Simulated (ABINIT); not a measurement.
## Electronic-structure run, with input and output: Bi₂Te₂Se (part 2 of 3)

Bi₂Te₂Se (5 atoms in the cell); Kohn-Sham DFT of a periodic cell, r2SCAN, JTH PAW PBE v2.0, no spin polarisation (ABINIT 10.8.3); cutoff 707.5 eV, 6×6×6 k-mesh, fermi-dirac of 0.05 eV. The structure derives from a Materials Project entry.

Geometry of the input (Å; fractional positions):
```
2.1610  1.2476  10.5856
-2.1610  1.2476  10.5856
0.0000  -2.4953  10.5856
Bi 0.3917  0.3917  0.3917
Bi 0.6083  0.6083  0.6083
Te 0.7804  0.7804  0.7804
Te 0.2196  0.2196  0.2196
Se 0.0000  0.0000  0.0000
```

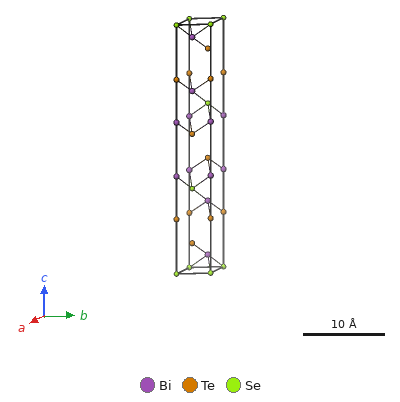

Figure 1. The structure (ball-and-stick view of the cell 3 times as large as that of the calculation, set on its symmetry axes, seen slightly off an axis). An atom can appear more than once, as a periodic image.

## Log, continued
```
 cartesian forces (hartree/bohr) at end:
    1      0.00000000000000    -0.00000000000000     0.00068714092256
    2     -0.00000000000000    -0.00000000000000    -0.00068714092256
    3     -0.00000000000000     0.00000000000000    -0.00025116285330
    4     -0.00000000000000     0.00000000000000     0.00025116285330
    5     -0.00000000000000     0.00000000000000     0.00000000000000
 frms,max,avg= 2.6714426E-04 6.8714092E-04   0.000E+00  0.000E+00  0.000E+00 h/b

 cartesian forces (eV/Angstrom) at end:
    1      0.00000000000000    -0.00000000000000     0.03533420690960
    2     -0.00000000000000    -0.00000000000000    -0.03533420690960
    3     -0.00000000000000     0.00000000000000    -0.01291531319885
    4     -0.00000000000000     0.00000000000000     0.01291531319885
    5     -0.00000000000000     0.00000000000000     0.00000000000000
 frms,max,avg= 1.3737110E-02 3.5334207E-02   0.000E+00  0.000E+00  0.000E+00 e/A
 length scales= 20.552081361780 20.552081361780 20.552081361780 bohr
              = 10.875693085900 10.875693085900 10.875693085900 angstroms
 Fermi (or HOMO) energy (eV) =  -0.53295   Average Vxc (eV)=  -9.29321
 Eigenvalues (   eV  ) for nkpt=  32  k points:
 kpt#   1, nband= 29, wtk=  0.00463, kpt=  0.0000  0.0000  0.0000 (reduced coord)
 -24.57377  -24.57377  -24.57127  -24.57127  -24.56295  -24.56109  -24.55917  -24.55917
 -24.55495  -24.55495  -14.99973  -13.76743  -12.88210   -9.79405   -9.30461   -2.78407
  -2.78407   -2.76257   -2.69178   -2.02855   -2.02855   -1.62691   -1.62691   -0.90613
  -0.17832    0.59983    0.59983    1.54634    1.82787
 prteigrs : prtvol=0 or 1, do not print more k-points.

--- !EnergyTerms
iteration_state     : {dtset: 1, }
comment             : Components of total free energy in Hartree
kinetic             :  1.74143960945494E+01
hartree             :  6.31251221449297E+01
xc                  : -1.85759740026379E+01
Ewald energy        : -1.04452884864365E+02
psp_core            :  1.27708640320062E+01
local_psp           : -1.80899825233717E+02
PAW spherical_terms :  2.02748214727664E+02
internal            : -7.87008710157008E+00
'-kT*entropy'       : -3.45635386119110E-07
total_energy        : -7.87008744720546E+00
total_energy_eV     : -2.14155989315555E+02
...

--- !EnergyTermsDC
iteration_state     : {dtset: 1, }
comment             : '"Double-counting" decomposition of free energy'
band_energy         : -2.45968379843039E+01
Ewald energy        : -1.04452884864365E+02
psp_core            :  1.27708640320062E+01
xc_dc               : -6.60209504613053E+01
PAW spherical_terms :  1.74429721776601E+02
internal            : -7.87008750136719E+00
'-kT*entropy'       : -3.45635386119110E-07
total_energy_dc     : -7.87008784700258E+00
total_energy_dc_eV  : -2.14156000194588E+02
...

--- !EnergyTermsWithPAWCore
iteration_state     : {dtset: 1, }
comment             : 'Components of total free energy, including PAW core contributions'
Total energy        : -5.90837285460631E+04
Total energy DC     : -5.90837285464629E+04
Total energy (eV)   : -1.60775015831962E+06
Total energy DC (eV): -1.60775015833049E+06
...

 Cartesian components of stress tensor (hartree/bohr^3)
  sigma(1 1)=  4.29541684E-06  sigma(3 2)=  0.00000000E+00
  sigma(2 2)=  4.29541212E-06  sigma(3 1)=  0.00000000E+00
  sigma(3 3)=  6.43011088E-06  sigma(2 1)=  0.00000000E+00

-Cartesian components of stress tensor (GPa)         [Pressure= -1.4731E-01 GPa]
- sigma(1 1)=  1.26375526E-01  sigma(3 2)=  0.00000000E+00
- sigma(2 2)=  1.26375388E-01  sigma(3 1)=  0.00000000E+00
- sigma(3 3)=  1.89180393E-01  sigma(2 1)=  0.00000000E+00

================================================================================
== DATASET  2 ==================================================================

--- !DatasetInfo
iteration_state: {dtset: 2, }
dimensions: {natom: 5, nkpt: 17, mband: 35, nsppol: 1, nspinor: 1, nspden: 1, mpw: 7343, }
cutoff_energies: {ecut:  26.0, pawecutdg:  48.0, }
electrons: {nelect:   4.80000000E+01, charge:   0.00000000E+00, occopt:   3.00000000E+00, tsmear:   1.83746611E-03, }
meta: {optdriver: 0, ionmov: 0, optcell: 0, iscf: -2, paral_kgb: 0, }
...

 mkfilename : getden/=0, take file _DEN from output of DATASET   1.

 mkfilename : getkden/=0, take file _KDEN from output of DATASET   1.

 Real(R)+Recip(G) space primitive vectors, cartesian coordinates (Bohr,Bohr^-1):
 R(1)=  4.0836391  2.3576901 20.0038306  G(1)=  0.1224398  0.0706907  0.0166635
 R(2)= -4.0836391  2.3576901 20.0038306  G(2)= -0.1224398  0.0706907  0.0166635
 R(3)=  0.0000000 -4.7153803 20.0038306  G(3)=  0.0000000 -0.1413813  0.0166635
 Unit cell volume ucvol=  1.1555760E+03 bohr^3
 Angles (23,13,12)=  2.29215596E+01  2.29215596E+01  2.29215596E+01 degrees

 Coarse grid specifications (used for wave-functions):

 getcut: wavevector=  0.0000  0.0000  0.0000  ngfft=  96  96  96
         ecut(hartree)=     26.000   => boxcut(ratio)=   2.03517

 Fine grid specifications (used for densities):

 getcut: wavevector=  0.0000  0.0000  0.0000  ngfft= 135 135 135
         ecut(hartree)=     48.000   => boxcut(ratio)=   2.09074
--------------------------------------------------------------------------------

================================================================================
 Non-SCF case, kpt    1 (  0.00000  0.00000  0.00000), residuals and eigenvalues=
  7.29E-12  7.58E-12  5.59E-12  8.90E-12  5.93E-12  7.66E-12  3.33E-12  9.84E-12
  8.56E-12  9.95E-12  9.10E-12  7.19E-12  3.41E-12  3.48E-12  8.21E-12  6.52E-12
  7.08E-12  4.37E-12  7.11E-12  3.80E-12  9.62E-12  2.67E-12  7.28E-12  3.92E-12
  6.22E-12  8.65E-12  8.98E-12  4.88E-12  7.19E-12  6.46E-12  5.15E-12  7.44E-09
  1.27E-08  2.45E-08  3.29E-07
 -9.0307E-01 -9.0307E-01 -9.0298E-01 -9.0298E-01 -9.0267E-01 -9.0260E-01
 -9.0253E-01 -9.0253E-01 -9.0238E-01 -9.0238E-01 -5.5123E-01 -5.0594E-01
 -4.7341E-01 -3.5993E-01 -3.4194E-01 -1.0231E-01 -1.0231E-01 -1.0152E-01
 -9.8918E-02 -7.4549E-02 -7.4549E-02 -5.9788E-02 -5.9788E-02 -3.3300E-02
 -6.5518E-03  2.2044E-02  2.2044E-02  5.6822E-02  6.7174E-02  6.7174E-02
  2.0227E-01  2.2616E-01  2.2883E-01  2.2883E-01  2.3444E-01
 Non-SCF case, kpt    2 (  0.05000  0.00000  0.00000), residuals and eigenvalues=
  4.46E-12  7.75E-12  6.23E-12  8.40E-12  5.51E-12  6.91E-12  2.97E-12  8.15E-12
  5.80E-12  7.86E-12  4.92E-12  3.94E-12  3.79E-12  5.91E-12  6.33E-12  8.29E-12
  6.43E-12  9.80E-12  7.29E-12  8.48E-12  8.22E-12  5.06E-12  9.48E-12  7.21E-12
  8.44E-12  6.45E-12  6.65E-12  9.07E-12  4.24E-12  5.08E-12  6.54E-12  1.61E-10
  7.22E-07  4.09E-06  1.06E-04
 -9.0308E-01 -9.0306E-01 -9.0298E-01 -9.0296E-01 -9.0266E-01 -9.0260E-01
 -9.0254E-01 -9.0253E-01 -9.0238E-01 -9.0238E-01 -5.5046E-01 -5.0514E-01
 -4.7292E-01 -3.6033E-01 -3.4299E-01 -1.1494E-01 -1.0488E-01 -1.0461E-01
 -9.0063E-02 -7.4254E-02 -7.2972E-02 -6.8374E-02 -6.1507E-02 -3.5625E-02
  2.0820E-03  2.4908E-02  2.5427E-02  6.0890E-02  6.4797E-02  6.7655E-02
  2.0266E-01  2.1124E-01  2.2981E-01  2.3480E-01  2.3776E-01
 Non-SCF case, kpt    3 (  0.10000  0.00000  0.00000), residuals and eigenvalues=
  5.45E-12  9.45E-12  9.72E-12  7.77E-12  3.90E-12  6.70E-12  5.61E-12  3.12E-12
  7.61E-12  2.76E-12  2.68E-12  8.20E-12  9.03E-12  2.51E-12  7.95E-12  8.80E-12
  3.58E-12  3.57E-12  4.96E-12  8.37E-12  6.66E-12  3.55E-12  7.25E-12  7.87E-12
  9.92E-12  5.86E-12  8.09E-12  8.20E-12  7.04E-12  5.78E-12  7.87E-12  1.92E-11
  1.45E-07  2.14E-07  3.78E-06
 -9.0310E-01 -9.0301E-01 -9.0300E-01 -9.0292E-01 -9.0264E-01 -9.0259E-01
 -9.0254E-01 -9.0254E-01 -9.0240E-01 -9.0237E-01 -5.4820E-01 -5.0276E-01
 -4.7148E-01 -3.6169E-01 -3.4607E-01 -1.2783E-01 -1.1760E-01 -1.1033E-01
 -9.3388E-02 -7.5745E-02 -7.4979E-02 -6.6940E-02 -6.4251E-02 -4.3882E-02
  1.5636E-02  3.2120E-02  3.7556E-02  5.7077E-02  6.9206E-02  7.3023E-02
  1.9158E-01  2.0407E-01  2.3279E-01  2.3291E-01  2.4244E-01
 Non-SCF case, kpt    4 (  0.15000  0.00000  0.00000), residuals and eigenvalues=
  6.57E-12  6.35E-12  9.43E-12  7.27E-12  7.29E-12  2.89E-12  9.18E-12  9.71E-12
  4.08E-12  6.32E-12  3.40E-12  4.39E-12  9.11E-12  2.55E-12  3.96E-12  8.68E-12
  8.66E-12  6.79E-12  7.52E-12  5.63E-12  7.72E-12  9.63E-12  7.33E-12  9.61E-12
  6.02E-12  6.42E-12  5.13E-12  6.50E-12  6.15E-12  4.91E-12  6.76E-12  4.89E-12
  8.39E-08  4.11E-08  5.55E-07
 -9.0315E-01 -9.0303E-01 -9.0295E-01 -9.0287E-01 -9.0264E-01 -9.0259E-01
 -9.0254E-01 -9.0251E-01 -9.0243E-01 -9.0237E-01 -5.4448E-01 -4.9885E-01
 -4.6921E-01 -3.6439E-01 -3.5093E-01 -1.4182E-01 -1.3028E-01 -1.1765E-01
 -1.1110E-01 -8.1691E-02 -7.1936E-02 -6.4793E-02 -6.1283E-02 -5.4007E-02
  2.4017E-02  4.0570E-02  4.5094E-02  6.2031E-02  7.2406E-02  8.5988E-02
  1.7524E-01  2.0137E-01  2.3840E-01  2.3858E-01  2.4521E-01
 Non-SCF case, kpt    5 (  0.20000  0.00000  0.00000), residuals and eigenvalues=
  3.02E-12  6.81E-12  2.59E-12  4.85E-12  6.45E-12  3.64E-12  4.90E-12  2.44E-12
  5.52E-12  4.96E-12  4.42E-12  5.44E-12  3.09E-12  3.22E-12  3.40E-12  5.94E-12
  8.51E-12  4.88E-12  7.47E-12  8.72E-12  8.93E-12  8.18E-12  8.47E-12  4.73E-12
  7.27E-12  6.79E-12  6.14E-12  9.69E-12  9.25E-12  4.64E-12  9.42E-12  1.32E-11
  7.50E-06  1.57E-06  5.59E-04
 -9.0321E-01 -9.0308E-01 -9.0288E-01 -9.0280E-01 -9.0268E-01 -9.0256E-01
 -9.0254E-01 -9.0249E-01 -9.0242E-01 -9.0236E-01 -5.3941E-01 -4.9351E-01
 -4.6626E-01 -3.6908E-01 -3.5702E-01 -1.5792E-01 -1.3923E-01 -1.2716E-01
 -1.2533E-01 -8.9620E-02 -7.3295E-02 -7.0381E-02 -6.4651E-02 -4.9745E-02
  2.1329E-02  4.6870E-02  5.3079E-02  7.0457E-02  7.8433E-02  1.0320E-01
  1.6085E-01  2.0358E-01  2.4109E-01  2.4776E-01  2.5460E-01
 Non-SCF case, kpt    6 (  0.25000  0.00000  0.00000), residuals and eigenvalues=
  8.17E-12  4.22E-12  7.83E-12  6.33E-12  4.45E-12  7.80E-12  6.48E-12  5.48E-12
  7.45E-12  5.83E-12  7.86E-12  8.93E-12  4.30E-12  7.84E-12  5.01E-12  6.57E-12
  6.04E-12  9.78E-12  7.86E-12  5.63E-12  6.90E-12  4.72E-12  5.14E-12  6.02E-12
  6.46E-12  6.54E-12  8.24E-12  7.26E-12  5.71E-12  5.80E-12  5.98E-12  1.61E-10
  6.46E-10  2.60E-05  7.73E-05
 -9.0329E-01 -9.0314E-01 -9.0281E-01 -9.0273E-01 -9.0272E-01 -9.0257E-01
 -9.0251E-01 -9.0245E-01 -9.0236E-01 -9.0234E-01 -5.3316E-01 -4.8693E-01
 -4.6291E-01 -3.7619E-01 -3.6377E-01 -1.7411E-01 -1.4556E-01 -1.3888E-01
 -1.3262E-01 -9.7512E-02 -8.7898E-02 -7.0039E-02 -6.4906E-02 -4.8118E-02
  1.7998E-02  4.9492E-02  5.8990E-02  7.6933E-02  8.7322E-02  1.1981E-01
  1.4964E-01  2.1234E-01  2.2797E-01  2.6248E-01  2.6337E-01
 Non-SCF case, kpt    7 (  0.30000  0.00000  0.00000), residuals and eigenvalues=
  5.84E-12  6.34E-12  8.49E-12  3.83E-12  4.33E-12  2.25E-12  3.59E-12  6.47E-12
  4.44E-12  4.61E-12  2.77E-12  5.09E-12  2.81E-12  2.23E-12  6.96E-12  4.32E-12
  5.98E-12  2.53E-12  8.17E-12  8.66E-12  8.67E-12  9.30E-12  9.34E-12  4.12E-12
  6.23E-12  6.98E-12  6.72E-12  9.07E-12  7.98E-12  5.40E-12  5.66E-12  7.19E-12
  6.77E-10  5.83E-06  4.40E-06
 -9.0337E-01 -9.0319E-01 -9.0278E-01 -9.0276E-01 -9.0268E-01 -9.0260E-01
 -9.0245E-01 -9.0239E-01 -9.0232E-01 -9.0230E-01 -5.2600E-01 -4.7941E-01
 -4.5948E-01 -3.8508E-01 -3.7119E-01 -1.8869E-01 -1.5186E-01 -1.4401E-01
 -1.3907E-01 -1.0454E-01 -1.0162E-01 -7.1858E-02 -6.5584E-02 -5.0876E-02
  1.8025E-02  4.9522E-02  6.0503E-02  8.3836E-02  9.7084E-02  1.2908E-01
  1.4205E-01  2.1272E-01  2.3086E-01  2.7130E-01  2.7910E-01
 Non-SCF case, kpt    8 (  0.35000  0.00000  0.00000), residuals and eigenvalues=
  8.37E-12  8.87E-12  2.59E-12  8.53E-12  4.88E-12  9.99E-12  6.57E-12  8.24E-12
  8.19E-12  2.82E-12  7.53E-12  9.98E-12  8.96E-12  9.86E-12  4.01E-12  5.93E-12
  6.18E-12  4.83E-12  7.14E-12  9.81E-12  5.53E-12  8.08E-12  9.97E-12  4.32E-12
  6.71E-12  5.77E-12  4.63E-12  8.24E-12  9.04E-12  2.58E-12  5.36E-12  5.18E-12
  7.39E-09  2.02E-05  6.76E-05
 -9.0345E-01 -9.0325E-01 -9.0280E-01 -9.0277E-01 -9.0263E-01 -9.0262E-01
 -9.0238E-01 -9.0233E-01 -9.0228E-01 -9.0223E-01 -5.1842E-01 -4.7151E-01
 -4.5636E-01 -3.9424E-01 -3.7947E-01 -2.0074E-01 -1.5646E-01 -1.4500E-01
 -1.4436E-01 -1.1360E-01 -1.1028E-01 -7.7288E-02 -6.6454E-02 -5.3632E-02
  1.8492E-02  4.8421E-02  6.3420E-02  8.8241E-02  1.0580E-01  1.2952E-01
  1.3712E-01  2.0369E-01  2.5149E-01  2.8141E-01  2.8720E-01
 Non-SCF case, kpt    9 (  0.40000  0.00000  0.00000), residuals and eigenvalues=
  9.76E-12  2.54E-12  5.69E-12  6.57E-12  6.08E-12  9.64E-12  6.72E-12  2.30E-12
  8.23E-12  9.93E-12  3.88E-12  7.83E-12  8.85E-12  5.89E-12  8.15E-12  9.31E-12
  4.00E-12  7.09E-12  9.60E-12  7.49E-12  4.84E-12  9.64E-12  6.42E-12  8.87E-12
  4.64E-12  6.96E-12  4.39E-12  8.75E-12  8.27E-12  4.97E-12  5.18E-12  4.21E-12
  1.19E-08  1.16E-05  4.54E-06
 -9.0351E-01 -9.0330E-01 -9.0282E-01 -9.0277E-01 -9.0265E-01 -9.0261E-01
 -9.0232E-01 -9.0229E-01 -9.0225E-01 -9.0218E-01 -5.1121E-01 -4.6431E-01
 -4.5382E-01 -4.0183E-01 -3.8821E-01 -2.0974E-01 -1.5776E-01 -1.4827E-01
 -1.4521E-01 -1.2263E-01 -1.1452E-01 -8.5097E-02 -6.7268E-02 -5.4511E-02
  1.7577E-02  4.7117E-02  6.9605E-02  9.0148E-02  1.1239E-01  1.2522E-01
  1.3206E-01  1.9814E-01  2.7304E-01  2.9256E-01  2.9592E-01
 Non-SCF case, kpt   10 (  0.45000  0.00000  0.00000), residuals and eigenvalues=
  7.29E-12  4.91E-12  4.46E-12  3.96E-12  7.21E-12  6.46E-12  8.75E-12  9.29E-12
  8.54E-12  7.14E-12  2.16E-12  3.30E-12  3.69E-12  1.90E-12  2.48E-12  2.37E-12
  1.00E-11  7.35E-12  6.95E-12  5.46E-12  8.68E-12  9.70E-12  4.13E-12  9.94E-12
  5.33E-12  5.59E-12  3.55E-12  6.32E-12  8.85E-12  8.70E-12  5.18E-12  6.67E-12
  5.16E-07  1.80E-07  8.36E-06
 -9.0355E-01 -9.0333E-01 -9.0284E-01 -9.0278E-01 -9.0266E-01 -9.0259E-01
 -9.0228E-01 -9.0226E-01 -9.0222E-01 -9.0215E-01 -5.0570E-01 -4.5963E-01
 -4.5173E-01 -4.0592E-01 -3.9614E-01 -2.1531E-01 -1.5598E-01 -1.5066E-01
 -1.4748E-01 -1.2699E-01 -1.1711E-01 -9.1946E-02 -6.7835E-02 -5.4497E-02
  1.6180E-02  4.6148E-02  7.6872E-02  9.0807E-02  1.1642E-01  1.1931E-01
  1.2776E-01  1.9552E-01  2.9227E-01  2.9894E-01  3.0770E-01
 Non-SCF case, kpt   11 (  0.50000  0.00000  0.00000), residuals and eigenvalues=
  6.65E-12  2.57E-12  4.55E-12  2.72E-12  3.06E-12  9.94E-12  7.50E-12  7.73E-12
  4.29E-12  5.18E-12  6.60E-12  4.02E-12  4.91E-12  2.62E-12  3.58E-12  5.43E-12
  3.68E-12  8.26E-12  3.54E-12  4.40E-12  5.25E-12  7.03E-12  7.96E-12  5.66E-12
  5.28E-12  3.72E-12  8.84E-12  8.69E-12  9.20E-12  7.31E-12  5.80E-12  7.85E-12
  7.34E-05  1.45E-05  1.37E-04
 -9.0357E-01 -9.0333E-01 -9.0284E-01 -9.0278E-01 -9.0266E-01 -9.0259E-01
 -9.0227E-01 -9.0225E-01 -9.0220E-01 -9.0214E-01 -5.0357E-01 -4.5830E-01
 -4.5065E-01 -4.0643E-01 -4.0010E-01 -2.1719E-01 -1.5201E-01 -1.5192E-01
 -1.5147E-01 -1.2771E-01 -1.1798E-01 -9.4738E-02 -6.8036E-02 -5.4410E-02
  1.5561E-02  4.5796E-02  8.0526E-02  9.0959E-02  1.1602E-01  1.1777E-01
  1.2619E-01  1.9479E-01  3.0021E-01  3.0696E-01  3.1450E-01
 Non-SCF case, kpt   12 (  0.50000  0.02932 -0.02932), residuals and eigenvalues=
  3.84E-12  3.16E-12  3.63E-12  8.90E-12  8.64E-12  7.55E-12  2.53E-12  3.03E-12
  9.74E-12  8.20E-12  2.74E-12  9.60E-12  9.91E-12  9.33E-12  6.35E-12  3.90E-12
  8.97E-12  5.76E-12  6.84E-12  4.97E-12  7.43E-12  5.61E-12  6.81E-12  8.53E-12
```

Launch command: `mpirun --bind-to none -np 4 abinit run.abi > log 2>&1`.
